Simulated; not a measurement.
## Mo: geometry relaxation (part 1 of 2)

Mo (slab, 6 atoms in the cell), computed with DFT PBEsol, scalar-relativistic, plane waves, PAW, PAW set soft_1, no spin polarisation.

The structure derives from an entry of the Crystallography Open Database. The input holds or restrains some coordinates. Figures and captions count atoms from 1; the log counts them from 0 in places.

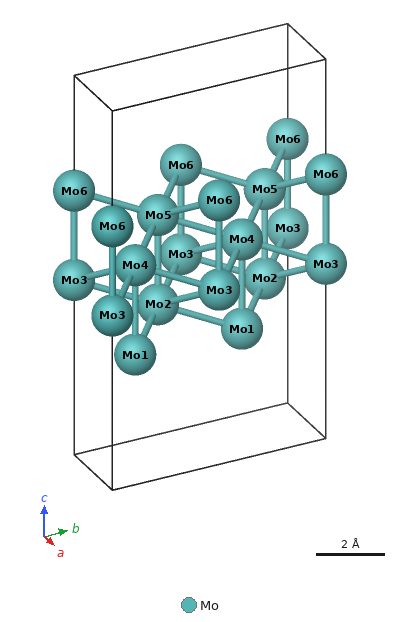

Figure 1. The starting structure (ball-and-stick view of the 1 × 2 repeat of the cell, with the vacuum cut short, seen slightly off an axis; atoms are numbered from 1 in the order of the input). An atom can appear more than once, as a periodic image.

## Results in brief

```tsv
quantity	value
outcome	converged under the restraints of the input
electrons treated	84
free energy	−29377.4469 eV
work function, top face	3.98 eV
work function, bottom face	3.77 eV
Fermi energy	3.577 eV
gap on the k-point mesh	none (metallic)
final volume	314.09 Å³
work function (upper face)	3.98 eV
largest force (length of the vector) at the end, held atoms and coordinates included	1.656 eV/Å
hardware	1 thread of Arm Neoverse V2, 24 GiB of memory available, shared host
wall time	96 s
peak memory	0.49 GiB
```

The program warns: the PAW datasets were made with another functional.

## Input
```yaml
crystal:
  lattice:
    - [4.4256825775, 0.0, 0.0]
    - [-2.2128412888, 3.8327535412, 0.0]
    - [0.0, 0.0, 18.516943366]
  atoms:
    - { symbol: Mo, position: [0.6666666667, 0.3333333333, 0.3780321547] }
    - { symbol: Mo, position: [0.3333333333, 0.6666666667, 0.4268192928] }
    - { symbol: Mo, position: [0.0, 0.0, 0.4756064309] }
    - { symbol: Mo, position: [0.6666666667, 0.3333333333, 0.5243935691] }
    - { symbol: Mo, position: [0.3333333333, 0.6666666667, 0.5731807072] }
    - { symbol: Mo, position: [0.0, 0.0, 0.6219678453] }
basis:
  ecutwfc: 420
kpoints:
  mp_grid: { grid: [9, 9, 1] }
hamiltonian:
  xc: pbesol
  pseudopotentials: { kind: paw, paw: { folder: soft_1 } }
scf:
  occupations: { method: gaussian, width: 0.1 }
output:
  forces: true
  eigenvalues: true
relax:
  adjacent_minimum: "off"
  f_tol: 0.03
  max_steps: 50
  constraints: [{ sites: [0, 1, 2] }]
efield:
  axis: 3
  dipole_correction: true
  ramp_width: 0.04
```

Launch command:
```bash
dft run input.yaml --threads 1 --pin off --max-ram 3072MiB --backend cpu --events-out ev --progress --plain --runs-dir out
```

## The program's output
```
Warning: [file] the record states the generating functional pbe (its physics header spells it `PBE`), which answers neither for hamiltonian.xc's functional nor for the pbesol family's — results may be inconsistent (PPs are generated against a specific XC)
Engine: dft, aarch64-unknown-linux-gnu
Pseudopotentials: kind: paw
Pseudopotential: Mo, paw, valence charge 14, recommended cutoff 420 eV (normal), [file]
Functional definition: PBEsol
  exchange = pbesol_x
  correlation = pbesol_c
Crystal: 6 atoms, lattice volume = 314.095 Å³
Basis set: ecut = 420 eV, 6187 PW (Γ), exchange–correlation on 60×60×250 points (8 copies of the dense FFT grid, shifted against one another)
Bands: 51, of which v1, the nominal top of the filled ones, is band 42 counted from 1 (41 counted from 0)
Symmetry: 6 space group operations
k-points: 12 of 81 (time reversal used)
Non-local potential: Mo, projectors of the file, l = 0: 3, l = 1: 2, l = 2: 2, l = 3: 1
PAW form: soft (Blöchl's): semilocal exchange-correlation on the pseudo side does not see the compensation charge
PAW frozen core: Mo, regenerated for the run's functional, and the local potential with it (the file was generated under x = pbe(κ = 0.804, μ = 0.2195149727645171), c = pbe(β = 0.06672455060314922))
PAW one-centre angular grid: Mo, 590 points (default); XC on 64 Gauss nodes
Initial density: superposition of atomic densities (neutral atoms: chi_scale 0, normalization atom)
Initial wavefunctions: pseudopotential atomic-orbital guess
Functional: x = pbesol(κ = 0.804, μ = 0.12345679012345678), c = pbesol(β = 0.046)
SCF iter   1: F=—  HF=-29383.643735 eV  |F-HF|=—  |Δ(HF+E_count)|=         —  Δρ=6.20e-2  dr2=3.94e1  ethr=3.10e-3  p=-0.000 e·Å  D=-7.17e-15 V/Å  ΔV_dip=0.00 eV  dr2_dipole=5.22e-9  V_vac-E_F(+/−)=5.88/5.88 eV  ⟨swp⟩=10.4  Hψ=3002  notcnv=0
efield: sawtooth ramp at fractional position 0.9800 (placed from the atoms, in the widest stretch of the axis that holds none; the zero of the levels goes with the place), width 0.0400; the density the first Hamiltonian is built on has a dipole p = -0.000 e·Å; the dipole correction subtracts the counter field D = -7.17e-15 V/Å, which shifts the + side's vacuum level by +0.00 eV against the − side's; the planar-averaged density in the ramp window peaks in size at 5.3e-6 e/Å³
preconditioner: auto → LDOS  [metal: Δε(μ)=0.081 eV  Ē_g=4.112 eV  σ=0.100 eV  W_gap=0.42  n_scr=66 (ndim 8)  ℏωp=12.6 eV  f_vac=0.567  D(μ)=2.88/eV (n_scr^D=6)  β→1.0]
SCF iter   2: F=—  HF=-29395.705676 eV  |F-HF|=—  |Δ(HF+E_count)|=    1.21e1  Δρ=1.20e-1  dr2=2.77e2  ethr=3.10e-3  p=-0.000 e·Å  D=-6.49e-6 V/Å  ΔV_dip=0.00 eV  dr2_dipole=5.30e-9  V_vac-E_F(+/−)=1.67/1.67 eV  ⟨swp⟩=5.2  Hψ=1720  notcnv=0  defer=31  recentre
SCF iter   3: F=—  HF=-29378.007978 eV  |F-HF|=—  |Δ(HF+E_count)|=    1.77e1  Δρ=2.57e-2  dr2=7.70e0  ethr=3.10e-3  p=-0.000 e·Å  D=-3.20e-6 V/Å  ΔV_dip=0.00 eV  dr2_dipole=3.02e-10  V_vac-E_F(+/−)=5.01/5.01 eV  ⟨swp⟩=4.8  Hψ=1712  notcnv=0  defer=26
SCF iter   4: F=—  HF=-29377.079295 eV  |F-HF|=—  |Δ(HF+E_count)|=   9.29e-1  Δρ=4.73e-3  dr2=1.06e-1  ethr=3.10e-3  p=-0.000 e·Å  D=-1.39e-6 V/Å  ΔV_dip=0.00 eV  dr2_dipole=1.87e-9  V_vac-E_F(+/−)=4.07/4.07 eV  ⟨swp⟩=3.6  Hψ=1072  notcnv=0  defer=30
SCF iter   5: F=—  HF=-29377.059487 eV  |F-HF|=—  |Δ(HF+E_count)|=   1.98e-2  Δρ=1.54e-3  dr2=2.94e-2  ethr=1.26e-4  p=-0.000 e·Å  D=-9.24e-7 V/Å  ΔV_dip=0.00 eV  dr2_dipole=8.55e-10  V_vac-E_F(+/−)=3.94/3.94 eV  ⟨swp⟩=3.5  Hψ=1306  notcnv=0  defer=30
SCF iter   6: F=—  HF=-29377.057177 eV  |F-HF|=—  |Δ(HF+E_count)|=   2.31e-3  Δρ=6.22e-4  dr2=2.76e-3  ethr=3.50e-5  p=0.000 e·Å  D=1.32e-7 V/Å  ΔV_dip=-0.00 eV  dr2_dipole=3.71e-11  V_vac-E_F(+/−)=3.90/3.90 eV  ⟨swp⟩=2.0  Hψ=801  notcnv=0  defer=30
SCF iter   7: F=—  HF=-29377.057435 eV  |F-HF|=—  |Δ(HF+E_count)|=   2.58e-4  Δρ=1.98e-4  dr2=6.17e-4  ethr=3.28e-6  p=0.000 e·Å  D=3.11e-7 V/Å  ΔV_dip=-0.00 eV  dr2_dipole=2.09e-12  V_vac-E_F(+/−)=3.87/3.87 eV  ⟨swp⟩=2.0  Hψ=830  notcnv=0  defer=30
SCF iter   8: F=—  HF=-29377.057446 eV  |F-HF|=—  |Δ(HF+E_count)|=   1.09e-5  Δρ=1.11e-4  dr2=2.23e-4  ethr=7.35e-7  p=0.000 e·Å  D=3.83e-7 V/Å  ΔV_dip=-0.00 eV  dr2_dipole=9.85e-12  V_vac-E_F(+/−)=3.85/3.85 eV  ⟨swp⟩=2.3  Hψ=730  notcnv=0  defer=30
SCF iter   9: F=-29377.057434 eV  HF=-29377.057443 eV  |F-HF|=8.93e-6  |Δ(HF+E_count)|=   2.92e-6  Δρ=3.12e-5  dr2=1.75e-5  ethr=2.68e-8  p=0.000 e·Å  D=2.28e-7 V/Å  ΔV_dip=-0.00 eV  dr2_dipole=2.90e-12  V_vac-E_F(+/−)=3.83/3.83 eV  ⟨swp⟩=15.6  Hψ=3268  notcnv=0
SCF 1 converged in 9 iterations: F = -29377.057434 eV  dr2 = 1.75e-5
  greatest PAW one-centre occupation: 0.999 electrons in one spin orbital (limit 2), on the Mo atom at site 4 (counted from 0), in its partial waves of l = 0
relax step   1: F+E_penalty+E_count = -29377.05743444 eV  Δ(F+E_penalty+E_count) = +0.000e0 eV  max|allowed force component| = 2.033e0 eV/Å  Δτ_max = 0.0000 Å  (9 SCF iters, dr2 threshold 2.25e-5 eV, accepted)
Initial density: handed on by an earlier stage of this run
Initial wavefunctions: those handed on with the density
iter 1 solved again at ethr=1.37e-3 eV; its pass at ethr=3.10e-3 eV (dr2=1.15e0 eV) is discarded
SCF iter   1: F=—  HF=-29377.455743 eV  |F-HF|=—  |Δ(HF+E_count)|=         —  Δρ=1.26e-2  dr2=1.04e0  ethr=1.37e-3  p=0.000 e·Å  D=2.64e-7 V/Å  ΔV_dip=-0.00 eV  dr2_dipole=6.05e-2  V_vac-E_F(+/−)=3.85/3.85 eV  ⟨swp⟩=1.2  Hψ=2008  notcnv=0  defer=20
efield: sawtooth ramp at fractional position 0.9800 (handed on by an earlier solve), width 0.0400; the density the first Hamiltonian is built on has a dipole p = 0.000 e·Å; the dipole correction subtracts the counter field D = 2.64e-7 V/Å, which shifts the + side's vacuum level by -0.00 eV against the − side's; the planar-averaged density in the ramp window peaks in size at 5.3e-6 e/Å³
preconditioner: auto → LDOS  [metal: Δε(μ)=0.013 eV  Ē_g=3.575 eV  σ=0.100 eV  W_gap=0.07  n_scr=66 (ndim 8)  ℏωp=12.6 eV  f_vac=0.586  D(μ)=8.85/eV (n_scr^D=66)  β→1.0]
SCF iter   2: F=—  HF=-29377.392996 eV  |F-HF|=—  |Δ(HF+E_count)|=   6.27e-2  Δρ=6.81e-3  dr2=3.21e-1  ethr=1.23e-3  p=-0.005 e·Å  D=-2.76e-3 V/Å  ΔV_dip=0.05 eV  dr2_dipole=1.13e-2  V_vac-E_F(+/−)=3.88/3.83 eV  ⟨swp⟩=2.8  Hψ=910  notcnv=0  defer=20
SCF iter   3: F=—  HF=-29377.370929 eV  |F-HF|=—  |Δ(HF+E_count)|=   2.21e-2  Δρ=2.69e-3  dr2=5.66e-2  ethr=3.82e-4  p=-0.009 e·Å  D=-5.46e-3 V/Å  ΔV_dip=0.10 eV  dr2_dipole=2.57e-3  V_vac-E_F(+/−)=3.93/3.83 eV  ⟨swp⟩=3.1  Hψ=1076  notcnv=0  defer=20
SCF iter   4: F=—  HF=-29377.366207 eV  |F-HF|=—  |Δ(HF+E_count)|=   4.72e-3  Δρ=5.61e-4  dr2=2.15e-3  ethr=6.74e-5  p=-0.012 e·Å  D=-6.85e-3 V/Å  ΔV_dip=0.13 eV  dr2_dipole=1.13e-6  V_vac-E_F(+/−)=3.95/3.82 eV  ⟨swp⟩=2.2  Hψ=815  notcnv=0  defer=20
SCF iter   5: F=—  HF=-29377.366163 eV  |F-HF|=—  |Δ(HF+E_count)|=   4.38e-5  Δρ=1.40e-4  dr2=1.35e-4  ethr=2.56e-6  p=-0.015 e·Å  D=-8.35e-3 V/Å  ΔV_dip=0.15 eV  dr2_dipole=5.79e-6  V_vac-E_F(+/−)=3.97/3.82 eV  ⟨swp⟩=2.0  Hψ=821  notcnv=0  defer=20
SCF iter   6: F=-29377.366170 eV  HF=-29377.366198 eV  |F-HF|=2.79e-5  |Δ(HF+E_count)|=   3.48e-5  Δρ=6.37e-5  dr2=3.97e-5  ethr=1.19e-7  p=-0.017 e·Å  D=-9.58e-3 V/Å  ΔV_dip=0.18 eV  dr2_dipole=7.44e-6  V_vac-E_F(+/−)=3.99/3.81 eV  ⟨swp⟩=12.9  Hψ=3395  notcnv=0
SCF 2 converged in 6 iterations: F = -29377.366170 eV  dr2 = 3.97e-5
relax step   2: F+E_penalty+E_count = -29377.36617022 eV  Δ(F+E_penalty+E_count) = -3.087e-1 eV  max|allowed force component| = 7.868e-1 eV/Å  Δτ_max = 0.1961 Å  (6 SCF iters, dr2 threshold 1.00e-4 eV, accepted)
iter 1 solved again at ethr=2.51e-3 eV; its pass at ethr=3.10e-3 eV (dr2=2.11e0 eV) is discarded
SCF iter   1: F=—  HF=-29377.543724 eV  |F-HF|=—  |Δ(HF+E_count)|=         —  Δρ=1.31e-2  dr2=1.84e0  ethr=2.51e-3  p=-0.017 e·Å  D=-9.58e-3 V/Å  ΔV_dip=0.18 eV  dr2_dipole=2.74e-1  V_vac-E_F(+/−)=3.98/3.80 eV  ⟨swp⟩=1.1  Hψ=2062  notcnv=0  defer=22
efield: sawtooth ramp at fractional position 0.9800 (handed on by an earlier solve), width 0.0400; the density the first Hamiltonian is built on has a dipole p = -0.017 e·Å; the dipole correction subtracts the counter field D = -9.58e-3 V/Å, which shifts the + side's vacuum level by +0.18 eV against the − side's; the planar-averaged density in the ramp window peaks in size at 5.7e-6 e/Å³
preconditioner: auto → LDOS  [metal: Δε(μ)=0.072 eV  Ē_g=3.720 eV  σ=0.100 eV  W_gap=0.39  n_scr=66 (ndim 8)  ℏωp=12.6 eV  f_vac=0.592  D(μ)=7.50/eV (n_scr^D=54)  β→1.0]
SCF iter   2: F=—  HF=-29377.465966 eV  |F-HF|=—  |Δ(HF+E_count)|=   7.78e-2  Δρ=6.94e-3  dr2=4.18e-1  ethr=2.19e-3  p=-0.018 e·Å  D=-1.02e-2 V/Å  ΔV_dip=0.19 eV  dr2_dipole=6.56e-3  V_vac-E_F(+/−)=3.94/3.75 eV  ⟨swp⟩=2.5  Hψ=852  notcnv=0  defer=22
SCF iter   3: F=—  HF=-29377.437348 eV  |F-HF|=—  |Δ(HF+E_count)|=   2.86e-2  Δρ=2.86e-3  dr2=9.00e-2  ethr=4.97e-4  p=-0.019 e·Å  D=-1.09e-2 V/Å  ΔV_dip=0.20 eV  dr2_dipole=7.25e-3  V_vac-E_F(+/−)=3.96/3.76 eV  ⟨swp⟩=3.0  Hψ=1029  notcnv=0  defer=22
SCF iter   4: F=—  HF=-29377.430469 eV  |F-HF|=—  |Δ(HF+E_count)|=   6.88e-3  Δρ=6.72e-4  dr2=4.82e-3  ethr=1.07e-4  p=-0.020 e·Å  D=-1.13e-2 V/Å  ΔV_dip=0.21 eV  dr2_dipole=3.02e-4  V_vac-E_F(+/−)=3.95/3.75 eV  ⟨swp⟩=2.1  Hψ=802  notcnv=0  defer=20
SCF iter   5: F=—  HF=-29377.430288 eV  |F-HF|=—  |Δ(HF+E_count)|=   1.81e-4  Δρ=1.86e-4  dr2=3.77e-4  ethr=5.73e-6  p=-0.020 e·Å  D=-1.18e-2 V/Å  ΔV_dip=0.22 eV  dr2_dipole=2.49e-5  V_vac-E_F(+/−)=3.95/3.74 eV  ⟨swp⟩=1.9  Hψ=806  notcnv=0  defer=20
SCF iter   6: F=-29377.430272 eV  HF=-29377.430282 eV  |F-HF|=1.01e-5  |Δ(HF+E_count)|=   5.23e-6  Δρ=5.70e-5  dr2=2.37e-5  ethr=4.61e-8  p=-0.021 e·Å  D=-1.21e-2 V/Å  ΔV_dip=0.22 eV  dr2_dipole=2.84e-8  V_vac-E_F(+/−)=3.95/3.73 eV  ⟨swp⟩=12.8  Hψ=3526  notcnv=0
SCF 3 converged in 6 iterations: F = -29377.430272 eV  dr2 = 2.37e-5
relax step   3: F+E_penalty+E_count = -29377.43027218 eV  Δ(F+E_penalty+E_count) = -6.410e-2 eV  max|allowed force component| = 6.163e-1 eV/Å  Δτ_max = 0.1617 Å  (6 SCF iters, dr2 threshold 3.87e-5 eV, accepted)
SCF iter   1: F=—  HF=-29377.452328 eV  |F-HF|=—  |Δ(HF+E_count)|=         —  Δρ=3.43e-3  dr2=9.92e-2  ethr=1.45e-3  p=-0.021 e·Å  D=-1.21e-2 V/Å  ΔV_dip=0.22 eV  dr2_dipole=7.83e-3  V_vac-E_F(+/−)=3.95/3.73 eV  ⟨swp⟩=2.1  Hψ=945  notcnv=0  defer=18
efield: sawtooth ramp at fractional position 0.9800 (handed on by an earlier solve), width 0.0400; the density the first Hamiltonian is built on has a dipole p = -0.021 e·Å; the dipole correction subtracts the counter field D = -1.21e-2 V/Å, which shifts the + side's vacuum level by +0.22 eV against the − side's; the planar-averaged density in the ramp window peaks in size at 5.3e-6 e/Å³
preconditioner: auto → LDOS  [metal: Δε(μ)=0.051 eV  Ē_g=3.656 eV  σ=0.100 eV  W_gap=0.27  n_scr=66 (ndim 8)  ℏωp=12.6 eV  f_vac=0.590  D(μ)=8.35/eV (n_scr^D=66)  β→1.0]
SCF iter   2: F=—  HF=-29377.447404 eV  |F-HF|=—  |Δ(HF+E_count)|=   4.92e-3  Δρ=1.31e-3  dr2=1.19e-2  ethr=1.18e-4  p=-0.020 e·Å  D=-1.18e-2 V/Å  ΔV_dip=0.22 eV  dr2_dipole=1.31e-4  V_vac-E_F(+/−)=3.97/3.75 eV  ⟨swp⟩=1.8  Hψ=774  notcnv=0  defer=18
SCF iter   3: F=—  HF=-29377.446649 eV  |F-HF|=—  |Δ(HF+E_count)|=   7.54e-4  Δρ=5.41e-4  dr2=3.11e-3  ethr=1.42e-5  p=-0.021 e·Å  D=-1.18e-2 V/Å  ΔV_dip=0.22 eV  dr2_dipole=2.38e-4  V_vac-E_F(+/−)=3.97/3.75 eV  ⟨swp⟩=3.5  Hψ=1215  notcnv=0  defer=18
SCF iter   4: F=—  HF=-29377.446388 eV  |F-HF|=—  |Δ(HF+E_count)|=   2.61e-4  Δρ=1.61e-4  dr2=2.32e-4  ethr=3.71e-6  p=-0.020 e·Å  D=-1.18e-2 V/Å  ΔV_dip=0.22 eV  dr2_dipole=1.37e-5  V_vac-E_F(+/−)=3.97/3.75 eV  ⟨swp⟩=2.4  Hψ=781  notcnv=0  defer=18
SCF iter   5: F=-29377.446375 eV  HF=-29377.446382 eV  |F-HF|=7.64e-6  |Δ(HF+E_count)|=   6.06e-6  Δρ=3.10e-5  dr2=1.14e-5  ethr=6.77e-8  p=-0.020 e·Å  D=-1.17e-2 V/Å  ΔV_dip=0.22 eV  dr2_dipole=3.26e-7  V_vac-E_F(+/−)=3.97/3.75 eV  ⟨swp⟩=11.3  Hψ=3254  notcnv=0
SCF 4 converged in 5 iterations: F = -29377.446375 eV  dr2 = 1.14e-5
relax step   4: F+E_penalty+E_count = -29377.44637466 eV  Δ(F+E_penalty+E_count) = -1.610e-2 eV  max|allowed force component| = 9.348e-2 eV/Å  Δτ_max = 0.0468 Å  (5 SCF iters, dr2 threshold 5.69e-5 eV, accepted)
```
